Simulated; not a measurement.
# Single-point calculation, with input and output: Ta₅Si₃

Ta₅Si₃ (16 atoms in the cell), computed with DFT PBE, scalar-relativistic, plane waves, PAW, no spin polarisation.

The structure derives from an entry of the Crystallography Open Database. It belongs to a series of runs on one base structure; here: structure reported for this formula (I4/mcm, No. 140). Figures and captions count atoms from 1; the log counts them from 0 in places.

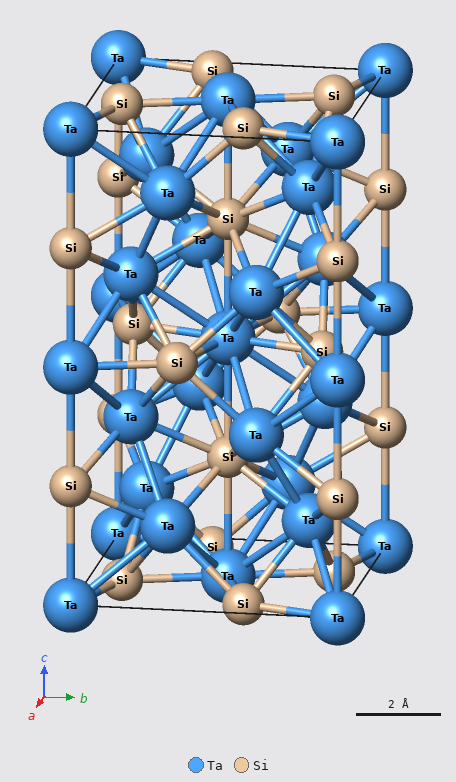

The structure (ball-and-stick view of the cell 2 times as large as that of the calculation, set on its symmetry axes, seen slightly off an axis).

### Input
```yaml
crystal:
  lattice:
    - [-3.2585, 3.2585, 5.9365]
    - [3.2585, -3.2585, 5.9365]
    - [3.2585, 3.2585, -5.9365]
  atoms:
    - { symbol: Ta, position: [0.816, 0.316, 0.832] }
    - { symbol: Ta, position: [0.316, 0.484, 0.5] }
    - { symbol: Ta, position: [0.484, 0.984, 0.168] }
    - { symbol: Ta, position: [0.984, 0.816, 0.5] }
    - { symbol: Ta, position: [0.684, 0.516, 0.5] }
    - { symbol: Ta, position: [0.184, 0.684, 0.168] }
    - { symbol: Ta, position: [0.016, 0.184, 0.5] }
    - { symbol: Ta, position: [0.516, 0.016, 0.832] }
    - { symbol: Ta, position: [0.0, 0.0, 0.0] }
    - { symbol: Ta, position: [0.5, 0.5, 0.0] }
    - { symbol: Si, position: [0.25, 0.25, 0.0] }
    - { symbol: Si, position: [0.75, 0.75, 0.0] }
    - { symbol: Si, position: [0.875, 0.375, 0.25] }
    - { symbol: Si, position: [0.375, 0.125, 0.5] }
    - { symbol: Si, position: [0.125, 0.625, 0.75] }
    - { symbol: Si, position: [0.625, 0.875, 0.5] }
basis:
  ecutwfc: 420
kpoints:
  mp_grid: { grid: [4, 4, 4] }
hamiltonian:
  xc: pbe
scf:
  occupations: { method: gaussian, width: 0.1 }
  lower_state_search: "off"
output:
  forces: true
  stress: true
  eigenvalues: true
```

Run on 1 thread of Intel Xeon (Granite Rapids), 192 GiB of memory available, shared host.

Command:
```bash
dft run input.yaml --threads 1 --pin off --max-ram 2560MiB --backend cpu --events-out ev --progress --plain --runs-dir out
```

### The program's output
```
Engine: dft, x86_64-unknown-linux-gnu
Pseudopotentials: kind: paw
Pseudopotential: Ta, paw, valence charge 13, recommended cutoff 420 eV (normal), Ta.paw
Pseudopotential: Si, paw, valence charge 4, recommended cutoff 420 eV (normal), Si.paw
Functional definition: PBE
  parameter kappa = 0.804
  parameter beta = 0.06672455060314922
  exchange = pbe_x(kappa = kappa, mu = beta*pi^2/3)
  correlation = pbe_c(beta = beta)
Crystal: 16 atoms, lattice volume = 252.131 Å³
Basis set: ecut = 420 eV, 4955 PW (Γ), exchange–correlation on 108×108×108 points (8 copies of the dense FFT grid, shifted against one another)
Bands: 93, of which v1, the nominal top of the filled ones, is band 77 counted from 1 (76 counted from 0)
Symmetry: 16 space group operations
Space group: I4/mcm (ITA 140), of the structure as read, at distance tolerance 6.3e-5 Å
k-points: 13 of 64
Non-local potential: Ta, projectors of the file, l = 0: 3, l = 1: 2, l = 2: 2, l = 3: 1
Non-local potential: Si, projectors of the file, l = 0: 2, l = 1: 2, l = 2: 2
PAW form: soft (Blöchl's): semilocal exchange-correlation on the pseudo side does not see the compensation charge
PAW one-centre angular grid: Ta, 590 points (default); XC on 64 Gauss nodes
PAW one-centre angular grid: Si, 110 points (default); XC on 64 Gauss nodes
Initial density: superposition of atomic densities (neutral atoms: chi_scale 0, normalization atom), corrected by the library's trained network
Initial wavefunctions: pseudopotential atomic-orbital guess
Functional: x = pbe(κ = 0.804, μ = 0.2195149727645171), c = pbe(β = 0.06672455060314922)
SCF iter   1: F=—  HF=-103147.232662 eV  |F-HF|=—  |Δ(HF+E_count)|=         —  Δρ=3.59e-3  dr2=6.28e-2  ethr=1.77e-3  ⟨swp⟩=5.9  Hψ=4975  notcnv=0
preconditioner: auto → Kerker (q_TF=auto, 2.513 Å⁻¹)  [metal: Δε(μ)=0.016 eV  Ē_g=5.757 eV  σ=0.100 eV  W_gap=0.09  n_scr=60 (ndim 8)  ℏωp=20.1 eV  f_vac=0.000  D(μ)=3.55/eV (n_scr^D=14)]
SCF iter   2: F=—  HF=-103147.223720 eV  |F-HF|=—  |Δ(HF+E_count)|=   8.94e-3  Δρ=1.89e-3  dr2=1.49e-2  ethr=4.08e-5  ⟨swp⟩=1.9  Hψ=1511  notcnv=0
SCF iter   3: F=—  HF=-103147.221478 eV  |F-HF|=—  |Δ(HF+E_count)|=   2.24e-3  Δρ=5.29e-4  dr2=1.52e-3  ethr=9.70e-6  ⟨swp⟩=2.0  Hψ=1523  notcnv=0
SCF iter   4: F=—  HF=-103147.221235 eV  |F-HF|=—  |Δ(HF+E_count)|=   2.43e-4  Δρ=1.04e-4  dr2=2.50e-5  ethr=9.87e-7  ⟨swp⟩=2.0  Hψ=1547  notcnv=0
SCF iter   5: F=—  HF=-103147.220972 eV  |F-HF|=—  |Δ(HF+E_count)|=   2.63e-4  Δρ=1.79e-5  dr2=1.74e-6  ethr=1.62e-8  ⟨swp⟩=2.0  Hψ=1596  notcnv=0
SCF iter   6: F=-103147.220972 eV  HF=-103147.220972 eV  |F-HF|=3.94e-8  |Δ(HF+E_count)|=   2.57e-7  Δρ=4.86e-6  dr2=7.26e-8  ethr=6.49e-11  ⟨swp⟩=9.0  Hψ=5856  notcnv=0
SCF 1 converged in 6 iterations: F = -103147.220972 eV  dr2 = 7.26e-8
  greatest PAW one-centre occupation: 0.999 electrons in one spin orbital (limit 2), on the Ta atom at site 9 (counted from 0), in its partial waves of l = 0
```

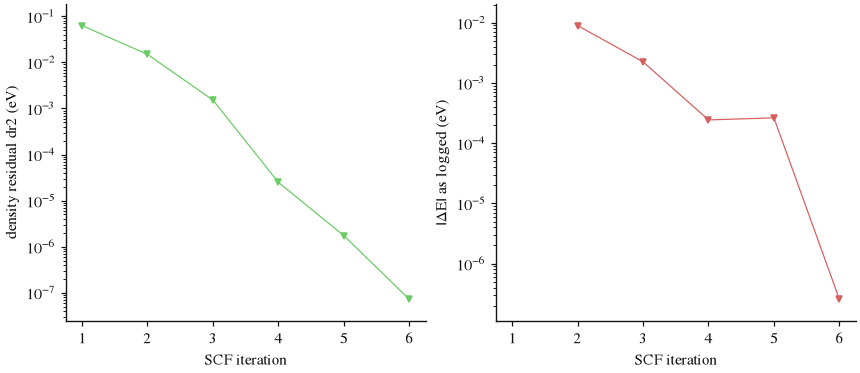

Convergence of the self-consistent field: density residual dr2 and size of the energy change against the SCF iteration. The residual falls at every step.

```
SCF converged after 6 iterations
Free energy (F): -103147.220972 eV
Harris-Foulkes:  -103147.220972 eV  (|F-HF|=3.94e-8)
Internal energy: -103147.203771 eV  (E = F + TS)
E sigma→0 (E₀):  -103147.212371 eV
Entropy (-TS):   -0.017201 eV (-1.075 meV/atom)
Fermi energy:    17.676129 eV
--- Per-component energies (eV) ---
  E_band       = -1026.134545
  E_kinetic    = 3933.541567
  E_local      = -6355.338472  (includes V_loc(G=0)·N_el)
  E_nonlocal   = 299.496544
  E_hartree    = 2295.288161
  E_xc         = -2533.326596
  E_vxc        = -2344.440436  (∫ρ·V_xc dr)
  E_paw        = -87046.172937  (= ΣΔE_a)
  E_vpaw       = -1149.963788  (= ΣTr[D̂ρ^β])
  E_aug_tail   = 0.001590  (compensation charges beyond the density's cutoff)
  E_ewald      = -13740.693627
  E_smearing   = -0.017201  (= −TS)
  E_closure    = -0.000000  (closes the sum)
  Σ components = -103147.220972   (vs F -103147.220972, Δ=0.00e0)
--- Forces (eV/Å), atoms counted from 1 ---
  atom   1  Ta     0.01738785     0.01738785     0.00581573
  atom   2  Ta    -0.01738785     0.01738785     0.00581573
  atom   3  Ta    -0.01738785    -0.01738785     0.00581573
  atom   4  Ta     0.01738785    -0.01738785     0.00581573
  atom   5  Ta     0.01738785    -0.01738785    -0.00581573
  atom   6  Ta    -0.01738785    -0.01738785    -0.00581573
  atom   7  Ta    -0.01738785     0.01738785    -0.00581573
  atom   8  Ta     0.01738785     0.01738785    -0.00581573
  atom   9  Ta     0.00000000     0.00000000     0.00000000
  atom  10  Ta     0.00000000    -0.00000000    -0.00000000
  atom  11  Si     0.00000000     0.00000000    -0.00000000
  atom  12  Si    -0.00000000    -0.00000000     0.00000000
  atom  13  Si    -0.74414011    -0.74414011    -0.00000000
  atom  14  Si     0.74414011    -0.74414011     0.00000000
  atom  15  Si     0.74414011     0.74414011    -0.00000000
  atom  16  Si    -0.74414011     0.74414011    -0.00000000
  max |Σ_I F_I| component: 3.33e-16 eV/Å
--- Stress (GPa, compression-positive) ---
        3.803814       0.000000      -0.000000
        0.000000       3.803814      -0.000000
       -0.000000      -0.000000       3.681664
  P = ⅓ Tr σ = 3.7631 GPa (37.631 kbar)
--- Band table (eV; the first three rows and the last of 13) ---
  k-point 0: bands = ["-50.4068", "-50.3853", "-50.3829", "-50.3829", "-50.3668", "-50.3647", "-50.3565", "-50.3565", "-50.0840", "-50.0818", "-17.2500", "-17.2239", "-17.1884", "-17.1616", "-17.1616", "-17.1146", "-17.1103", "-17.1103", "-16.9971", "-16.9718", "-16.9718", "-16.9517", "-16.9378", "-16.9161", "-16.9161", "-16.8928", "-16.8714", "-16.8696", "-16.7743", "-16.7743", "-16.7711", "-16.7528", "-16.6944", "-16.6944", "-16.6047", "-16.6047", "-16.5459", "-16.5459", "-16.5289", "-16.5245", "5.4266", "7.0135", "8.5496", "9.1741", "9.7178", "9.7178", "11.0758", "11.6026", "11.6168", "11.8392", "11.8392", "12.2864", "13.1173", "13.1173", "13.5545", "13.9451", "13.9451", "13.9552", "14.2553", "14.2553", "14.3333", "14.3839", "14.5267", "14.5375", "15.1175", "15.1175", "15.4773", "15.5901", "15.9826", "15.9826", "16.1243", "16.2368", "16.2752", "16.4757", "16.5604", "17.0158", "17.0158", "18.0065", "18.0065", "18.1663", "18.7651", "18.7651", "18.9101", "18.9347", "19.1235", "19.1629", "19.1629", "19.2318", "19.2318", "19.4110", "19.5644", "19.8862", "20.4628"]
  k-point 1: bands = ["-50.4021", "-50.3898", "-50.3853", "-50.3829", "-50.3652", "-50.3607", "-50.3594", "-50.3571", "-50.0833", "-50.0823", "-17.2443", "-17.2153", "-17.1693", "-17.1495", "-17.1312", "-17.1154", "-17.1037", "-17.0802", "-17.0527", "-17.0334", "-17.0084", "-16.9609", "-16.9311", "-16.9093", "-16.8994", "-16.8891", "-16.8745", "-16.8394", "-16.8081", "-16.7888", "-16.7407", "-16.7336", "-16.6938", "-16.6919", "-16.5991", "-16.5975", "-16.5634", "-16.5525", "-16.5314", "-16.5278", "5.9059", "6.9572", "8.5175", "8.8654", "9.0233", "9.3644", "11.1783", "11.4014", "11.5200", "11.8427", "12.2079", "12.6279", "13.2300", "13.4195", "13.6007", "13.6799", "13.9329", "14.0388", "14.3035", "14.3834", "14.4375", "14.6929", "14.7407", "14.7986", "15.0573", "15.3334", "15.4196", "15.5699", "15.5800", "15.6099", "15.8784", "15.8843", "15.9773", "16.0842", "16.5447", "17.2030", "17.6464", "17.8001", "18.0712", "18.4468", "18.4687", "18.6811", "19.0203", "19.2576", "19.3293", "19.4194", "19.4237", "19.6016", "19.7281", "20.0631", "20.1117", "20.1716", "20.3250"]
  k-point 2: bands = ["-50.3959", "-50.3945", "-50.3855", "-50.3830", "-50.3662", "-50.3648", "-50.3577", "-50.3551", "-50.0828", "-50.0827", "-17.2493", "-17.1859", "-17.1527", "-17.1399", "-17.1192", "-17.1039", "-17.0863", "-17.0575", "-17.0476", "-17.0411", "-17.0020", "-16.9993", "-16.9859", "-16.9800", "-16.8993", "-16.8852", "-16.8687", "-16.8116", "-16.8026", "-16.7926", "-16.7850", "-16.7090", "-16.6812", "-16.6607", "-16.6012", "-16.6000", "-16.5774", "-16.5499", "-16.5372", "-16.5261", "6.7257", "6.9193", "7.9528", "8.5833", "8.6368", "8.9868", "10.7754", "11.5946", "11.9440", "12.0313", "12.2779", "13.0861", "13.2051", "13.4197", "13.6301", "13.7941", "13.8123", "13.9262", "13.9921", "14.1503", "14.5225", "14.9202", "14.9883", "15.0845", "15.1248", "15.3012", "15.3757", "15.4865", "15.6022", "15.6400", "15.6524", "15.8227", "15.9510", "16.3260", "16.4124", "16.8307", "17.2978", "17.6937", "18.3399", "18.5225", "18.6269", "18.9206", "19.2312", "19.2901", "19.4260", "19.5360", "19.6758", "19.7164", "19.7236", "19.8377", "19.9200", "20.1073", "20.5258"]
  k-point 12: bands = ["-50.4032", "-50.3843", "-50.3843", "-50.3840", "-50.3687", "-50.3682", "-50.3551", "-50.3551", "-50.0840", "-50.0815", "-17.2192", "-17.2028", "-17.2028", "-17.1845", "-17.1305", "-17.0894", "-17.0772", "-17.0694", "-17.0694", "-17.0379", "-17.0379", "-17.0303", "-16.8918", "-16.8872", "-16.8770", "-16.8659", "-16.8659", "-16.8313", "-16.8080", "-16.7856", "-16.7856", "-16.7650", "-16.6503", "-16.6503", "-16.6055", "-16.6055", "-16.5886", "-16.5591", "-16.5591", "-16.5020", "6.0008", "7.1210", "7.7092", "8.9553", "9.5461", "9.5461", "11.4971", "11.5542", "11.7341", "12.0664", "12.0664", "12.3119", "12.7220", "12.7220", "12.8647", "13.2062", "13.7048", "14.1443", "14.1443", "14.5088", "14.5294", "14.5294", "14.8827", "15.2527", "15.2527", "15.4597", "15.7413", "15.8362", "15.9105", "16.1347", "16.5931", "16.5931", "16.8248", "16.8248", "16.8637", "17.0669", "17.3308", "17.3904", "17.3904", "17.6346", "17.8140", "17.8140", "18.2124", "18.5161", "18.5532", "18.6609", "18.6957", "18.6957", "19.4427", "19.4948", "20.3167", "20.7917", "20.8847"]
```

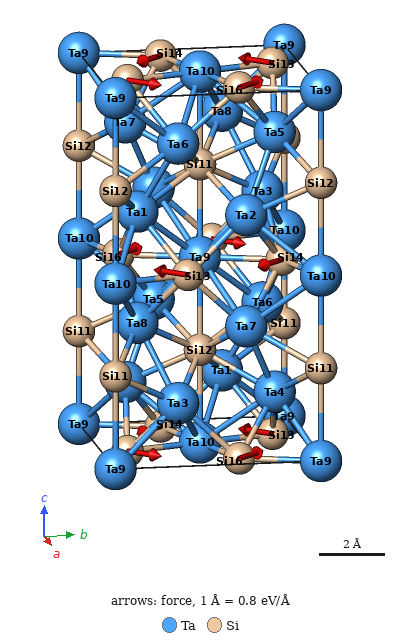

Forces on the atoms as red arrows (ball-and-stick view of the cell 2 times as large as that of the calculation, set on its symmetry axes, seen slightly off an axis; atoms are numbered from 1 in the order of the input); the smallest are left out. The largest act on Si13, Si14, Si15, Si16 (1.05 eV/Å). The geometry is not a stationary point of this energy.

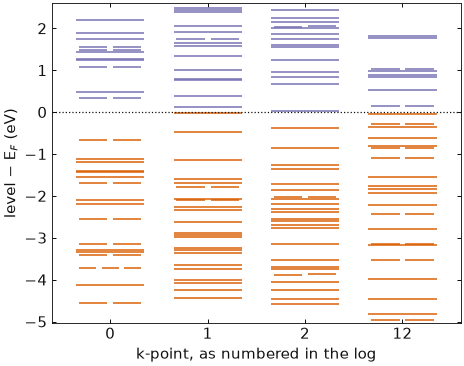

Kohn–Sham levels near the Fermi level (dotted) at the few k-points that the log prints; levels within 0.02 eV of each other stand side by side. The system is metallic on the full mesh.

### Results in brief

```csv
quantity,value
outcome,converged
space group (tolerance 0.01 Å),I4/mcm (140)
electrons treated,154
free energy,−103147.2210 eV
Fermi energy,17.676 eV
gap on the k-point mesh,none (metallic)
pressure,3.76 GPa
largest force (length of the vector),1.052 eV/Å
wall time,12 s
peak memory,0.69 GiB
```

Spin–orbit coupling is left out, which matters for Ta.
